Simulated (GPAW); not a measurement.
# CaIn (Pm-3m) in GPAW: equation of state

How stiff is CaIn in PBE, and what volume does it want? The cell is scaled to several volumes.

All numbers are computed with GPAW 26.7.0; they aren't measurements. Logs are shortened: lines on timing, memory, paths and dates and some standing lists are left out, and cuts for length are marked. The log counts tension as positive stress, the text compression.

## Step 1: The structure

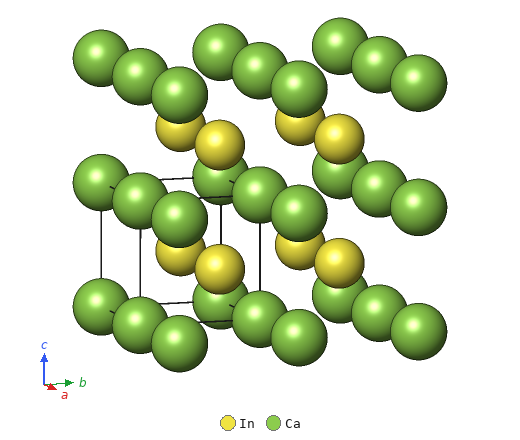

The structure, seen slightly off an axis (indium yellow, calcium green).

The cell comes from a database or a generator and needn't be the stable form of this composition.

## Step 2: Equation of state, PBE

Input file run.py:

```python
from ase.eos import EquationOfState
from ase.io import Trajectory, read
from ase.units import GPa
from gpaw import GPAW, PW

atoms = read('CaIn.xyz')

traj = Trajectory('eos.traj', 'w')
volumes, energies = [], []
for x in [0.94, 0.96, 0.98, 1.0, 1.02, 1.04, 1.06]:
    a = atoms.copy()
    a.set_cell(atoms.cell * x**(1 / 3), scale_atoms=True)
    calc = GPAW(mode=PW(600),
                xc='PBE',
                kpts={'size': (7, 7, 7), 'gamma': True},
                occupations={'name': 'fermi-dirac', 'width': 0.05},
                nbands=21,
                convergence={'density': 1e-05, 'energy': 1e-05},
                maxiter=150,
                txt=f'eos-{x:.2f}.txt')
    a.calc = calc
    energies.append(a.get_potential_energy(force_consistent=True))
    volumes.append(a.get_volume())
    p = -a.get_stress()[:3].mean() / GPa
    calc.write(f'eos-{x:.2f}.gpw')
    traj.write(a)
    print(f'{x:.2f} {volumes[-1]:10.4f} A^3 {energies[-1]:14.6f} eV {p:9.3f} GPa', flush=True)

v0, e0, B = EquationOfState(volumes, energies, eos='birchmurnaghan').fit()
print(f'V0 = {v0:.4f} A^3, E0 = {e0:.6f} eV, B0 = {B / GPa:.2f} GPa')
```

Input file CaIn.xyz:

```xyz
2
Lattice="3.8433653200 0.0000000000 0.0000000000 0.0000000000 3.8433653200 0.0000000000 0.0000000000 0.0000000000 3.8433653200" Properties=species:S:1:pos:R:3 pbc="T T T"
In     1.9216826600      1.9216826600      1.9216826600
Ca     0.0000000000      0.0000000000      0.0000000000
```

Potentials or basis: GPAW PAW data sets (gpaw-data 1.2.1), pw.

Command:

```sh
$ OMP_NUM_THREADS=1 python run.py
```

The log of the run:

```text
__  _  _
 | _ |_)|_||  |
 |__||  | ||/\| - 26.7.0

Input parameters:
  mode=PW(ecut=600.0),
  convergence={'density': 1e-05, 'energy': 1e-05},
  kpts=MonkhorstPack(size=(7, 7, 7), gamma=True),
  maxiter=150,
  nbands=21,
  occupations=Occupations(name='fermi-dirac', width=0.05),
  xc=XC(name='PBE')

Diagonalizing LCAO Hamiltonian
Converting LCAO to pw mode
   .--------.
  /|        |
 * |        |
 | |        |
 | |  In    |
 | .--------.
 |/        /
 Ca-------*

Atoms  # Å, Bohr magnetons
|   | symbol |        x |        y |        z |    initial magnetic moments |
|---|--------|----------|----------|----------|-----------------------------|
| 0 |     In | 1.882454 | 1.882454 | 1.882454 | ( 0.0000,  0.0000,  0.0000) |
| 1 |     Ca | 0.000000 | 0.000000 | 0.000000 | ( 0.0000,  0.0000,  0.0000) |

Unit cell  # Å
| periodic |        x |        y |        z |  lengths |    angles |
|----------|----------|----------|----------|----------|-----------|
|      yes | 3.764907 | 0.000000 | 0.000000 | 3.764907 | 90.000000 |
|      yes | 0.000000 | 3.764907 | 0.000000 | 3.764907 | 90.000000 |
|      yes | 0.000000 | 0.000000 | 3.764907 | 3.764907 | 90.000000 |

Number of symmetries: 48
Symmetry operations  # r_c * U_cc + t_c -> r_c
|    | kind |            matrix            |
|----|------|------------------------------|
|  0 |  E   |  1, 0, 0,  0, 1, 0,  0, 0, 1 |
|  1 |  σ   |  1, 0, 0,  0, 1, 0,  0, 0,-1 |
|  2 |  σ   |  1, 0, 0,  0, 0, 1,  0, 1, 0 |
|  3 |  C4  |  1, 0, 0,  0, 0, 1,  0,-1, 0 |
|  4 |  C4  |  1, 0, 0,  0, 0,-1,  0, 1, 0 |
|  5 |  σ   |  1, 0, 0,  0, 0,-1,  0,-1, 0 |
|  6 |  σ   |  1, 0, 0,  0,-1, 0,  0, 0, 1 |
|  7 |  C2  |  1, 0, 0,  0,-1, 0,  0, 0,-1 |
|  8 |  σ   |  0, 1, 0,  1, 0, 0,  0, 0, 1 |
|  9 |  C2  |  0, 1, 0,  1, 0, 0,  0, 0,-1 |
| 10 |  C3  |  0, 1, 0,  0, 0, 1,  1, 0, 0 |
| 11 |  S6  |  0, 1, 0,  0, 0, 1, -1, 0, 0 |
| 12 |  S6  |  0, 1, 0,  0, 0,-1,  1, 0, 0 |
| 13 |  C3  |  0, 1, 0,  0, 0,-1, -1, 0, 0 |
| 14 |  C4  |  0, 1, 0, -1, 0, 0,  0, 0, 1 |
| 15 |  S4  |  0, 1, 0, -1, 0, 0,  0, 0,-1 |
| 16 |  C3  |  0, 0, 1,  1, 0, 0,  0, 1, 0 |
| 17 |  S6  |  0, 0, 1,  1, 0, 0,  0,-1, 0 |
| 18 |  σ   |  0, 0, 1,  0, 1, 0,  1, 0, 0 |
| 19 |  C4  |  0, 0, 1,  0, 1, 0, -1, 0, 0 |
| 20 |  C2  |  0, 0, 1,  0,-1, 0,  1, 0, 0 |
| 21 |  S4  |  0, 0, 1,  0,-1, 0, -1, 0, 0 |
| 22 |  S6  |  0, 0, 1, -1, 0, 0,  0, 1, 0 |
| 23 |  C3  |  0, 0, 1, -1, 0, 0,  0,-1, 0 |
| 24 |  S6  |  0, 0,-1,  1, 0, 0,  0, 1, 0 |
| 25 |  C3  |  0, 0,-1,  1, 0, 0,  0,-1, 0 |
| 26 |  C4  |  0, 0,-1,  0, 1, 0,  1, 0, 0 |
| 27 |  σ   |  0, 0,-1,  0, 1, 0, -1, 0, 0 |
| 28 |  S4  |  0, 0,-1,  0,-1, 0,  1, 0, 0 |
| 29 |  C2  |  0, 0,-1,  0,-1, 0, -1, 0, 0 |
| 30 |  C3  |  0, 0,-1, -1, 0, 0,  0, 1, 0 |
| 31 |  S6  |  0, 0,-1, -1, 0, 0,  0,-1, 0 |
| 32 |  C4  |  0,-1, 0,  1, 0, 0,  0, 0, 1 |
| 33 |  S4  |  0,-1, 0,  1, 0, 0,  0, 0,-1 |
| 34 |  S6  |  0,-1, 0,  0, 0, 1,  1, 0, 0 |
| 35 |  C3  |  0,-1, 0,  0, 0, 1, -1, 0, 0 |
| 36 |  C3  |  0,-1, 0,  0, 0,-1,  1, 0, 0 |
| 37 |  S6  |  0,-1, 0,  0, 0,-1, -1, 0, 0 |
| 38 |  σ   |  0,-1, 0, -1, 0, 0,  0, 0, 1 |
| 39 |  C2  |  0,-1, 0, -1, 0, 0,  0, 0,-1 |
| 40 |  σ   | -1, 0, 0,  0, 1, 0,  0, 0, 1 |
| 41 |  C2  | -1, 0, 0,  0, 1, 0,  0, 0,-1 |
| 42 |  C2  | -1, 0, 0,  0, 0, 1,  0, 1, 0 |
| 43 |  S4  | -1, 0, 0,  0, 0, 1,  0,-1, 0 |
| 44 |  S4  | -1, 0, 0,  0, 0,-1,  0, 1, 0 |
| 45 |  C2  | -1, 0, 0,  0, 0,-1,  0,-1, 0 |
| 46 |  C2  | -1, 0, 0,  0,-1, 0,  0, 0, 1 |
| 47 |  i   | -1, 0, 0,  0,-1, 0,  0, 0,-1 |

BZ-sampling:
  Number of BZ points: 343
  Number of IBZ points: 20

  Monkhorst-Pack size: [7, 7, 7]
  Monkhorst-Pack shift: [0, 0, 0]

K-points  # in reciprocal-cell coordinates
|     |                                coordinates |     weight |
|-----|--------------------------------------------|------------|
|   0 | (  0.00000000,   0.00000000,   0.00000000) | 0.00291545 |
|   1 | (  0.14285714,   0.00000000,   0.00000000) | 0.01749271 |
|   2 | (  0.14285714,   0.14285714,   0.00000000) | 0.03498542 |
|   3 | (  0.14285714,   0.14285714,   0.14285714) | 0.02332362 |
|   4 | (  0.28571429,   0.00000000,   0.00000000) | 0.01749271 |
|   5 | (  0.28571429,   0.14285714,   0.00000000) | 0.06997085 |
|   6 | (  0.28571429,   0.14285714,   0.14285714) | 0.06997085 |
|   7 | (  0.28571429,   0.28571429,   0.00000000) | 0.03498542 |
|   8 | (  0.28571429,   0.28571429,   0.14285714) | 0.06997085 |
|   9 | (  0.28571429,   0.28571429,   0.28571429) | 0.02332362 |
| ... |                                            |            |
|  19 | (  0.42857143,   0.42857143,   0.42857143) | 0.02332362 |

Plane wave coefficients: 1806
Cutoff: 600.0 eV

Spin-components: 1 (collinear spins)
Bands:           21
Projectors:      11
Spin-degeneracy: 2
Datatype:        complex128

Parallelization:
  kpt:    1
  domain: 1
  band:   1

Density:
  Valence electrons: 23.0
  Components: 1
  Grid points: [24 24 24]
  Charge: 0.0  # |e|

Potential:
  Grid points: [24 24 24]

species:
  In:
    name:    Indium
    Z:       49.0
    valence: 13
    core:    36
    charge:  0.0  # [|e|]
    compensation charges:
      type: gauss
      rc: 0.36  # [Å]
      lmax: 2
    cutoffs:
      filter: 2.09  # [Å]
      core: 2.48  # [Å]
    projectors
    | kind |    occ | energy [eV] | rcut [Å] |
    |------|--------|-------------|----------|
    |   5s |  2.000 |      -8.203 |    1.185 |
    |   5p |  1.000 |      -2.521 |    1.244 |
    |   4d | 10.000 |     -18.629 |    1.148 |
    |    s |        |      19.008 |    1.185 |
    |    p |        |      24.691 |    1.244 |
    |    d |        |       8.583 |    1.148 |

    Using partial waves for In as LCAO basis

  Ca:
    name:    Calcium
    Z:       20.0
    valence: 10
    core:    10
    charge:  0.0  # [|e|]
    compensation charges:
      type: gauss
      rc: 0.37  # [Å]
      lmax: 2
    cutoffs:
      filter: 2.10  # [Å]
      core: 1.17  # [Å]
    projectors
    | kind |    occ | energy [eV] | rcut [Å] |
    |------|--------|-------------|----------|
    |   3s |  2.000 |     -47.086 |    1.175 |
    |   4s |  2.000 |      -3.766 |    1.175 |
    |   3p |  6.000 |     -28.008 |    1.154 |
    |    p |        |      -0.797 |    1.154 |
    |    d |        |       0.000 |    0.937 |

    Using partial waves for Ca as LCAO basis

Reference energy: -178486.288892  # eV

eigensolver:
  PPCG
  Converge bands: occupied
  niter=2

density mixing:
  MSR1-Mixer
  Pratt-step length: 0.05
  Maximum mixing coefficient: 0.75
  Old densities: 10
  SVD Regularization: 0.005
  Good broyden scale: 1.0
  Trust region scale: 1.0
  Backstep threshold: 4.0
  History deletion threshold: 6.0
  Fourier metric: weight=20.0, sigma=0.015

occupation numbers:
  Fermi-Dirac:
    width: 0.0500  # eV

poisson solver:
  ecut: 4800.0  # eV

xc functional:
  name: PBE with 2 nearest neighbor stencil

convergence criteria:
- Maximum integral of absolute [dens]ity change: 1e-05 electrons / valence electron
- Maximum [total energy] change in last 3 cyles: 1e-05 eV / valence electron
- Maximum integral of absolute [eigenst]ate change: 4e-08 eV^2 / valence electron
maximum number of iterations: 150

SCF iterations
|iter     | |      energy | eigst |  dens |
|---------|-|-------------|-------|-------|
|iter:   1| |   -5.770170 | +0.16 |       |
|iter:   2| |   -5.824530 | -1.58 | -1.49 |
|iter:   3| |   -5.812757 | -2.06 | -1.52 |
|iter:   4| |   -5.769913 | -3.34 | -1.79 |
|iter:   5| |   -5.765493 | -3.48 | -2.03 |
|iter:   6| |   -5.765735 | -4.79 | -2.71 |
|iter:   7| |   -5.765734 | -6.05 | -3.40 |
|iter:   8| |   -5.765735c| -7.44c| -4.13 |
|iter:   9| |   -5.765735c| -7.56c| -4.76 |
|iter:  10| |   -5.765735c| -8.52c| -5.45c|

Converged in 10 steps
Energy contributions relative to reference atoms: (reference = -178486.288892)

Energy contributions:
  Kinetic:          12.921040
  Coulomb:          -8.362989
  Zero:             -0.343917
  External:          0.000000
  Xc:               -9.973943
  Entropy:          -0.011850
  Spinorbit:         0.000000
  ----------------------------
  Free energy:      -5.771659
  Extrapolated:     -5.765735

dipole moment: (-12.424920, -12.424920, -12.424920)  # |e|*Ang

Fermi level: 6.177
Eigenvalues  # (at kpt = [0.000, 0.000, 0.000])
| band index |      eig [eV] | occ [0-2] |
|------------|---------------|-----------|
|          0 |       -34.755 |     2.000 |
|        ... |               |           |
|          2 |       -15.774 |     2.000 |
|          3 |       -15.774 |     2.000 |
|          4 |        -7.891 |     2.000 |
|          5 |        -7.891 |     2.000 |
|          6 |        -7.787 |     2.000 |
|          7 |        -7.787 |     2.000 |
[... 8 lines left out ...]
|         16 |        10.659 |     0.000 |
|         17 |        10.659 |     0.000 |
|        ... |               |           |
|         20 |        16.020 |     0.000 |

No gap
No difference between direct/indirect transitions

Stress tensor  # eV/Ang^3
|         x |         y |         z |
|-----------|-----------|-----------|
| -0.019477 |  0.000000 |  0.000000 |
|  0.000000 | -0.019477 |  0.000000 |
|  0.000000 |  0.000000 | -0.019477 |

# Writing to eos-0.94.gpw (mode='')
```

Run time: 1.8 min. Hardware: 1 thread of Arm Neoverse V1, shared host; peak memory 0.29 GiB.

What came out:

```yaml
Equilibrium_volume: 28.81 Å³/atom
Bulk_modulus: 35 GPa
Pressure_derivative_of_the_bulk_modulus: 4.3
```

Energy against volume, from the lowest point:
| volume (Å³/atom) | energy (meV/atom) |
| --- | --- |
| 26.683 | 19.57 |
| 27.251 | 10.08 |
| 27.818 | 3.87 |
| 28.386 | 0.61 |
| 28.954 | 0.00 |
| 29.521 | 1.80 |
| 30.089 | 5.74 |

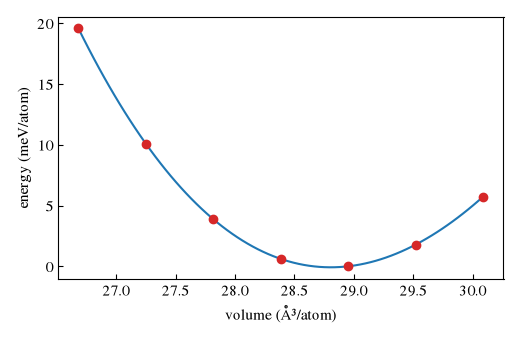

The points and the Birch-Murnaghan fit.
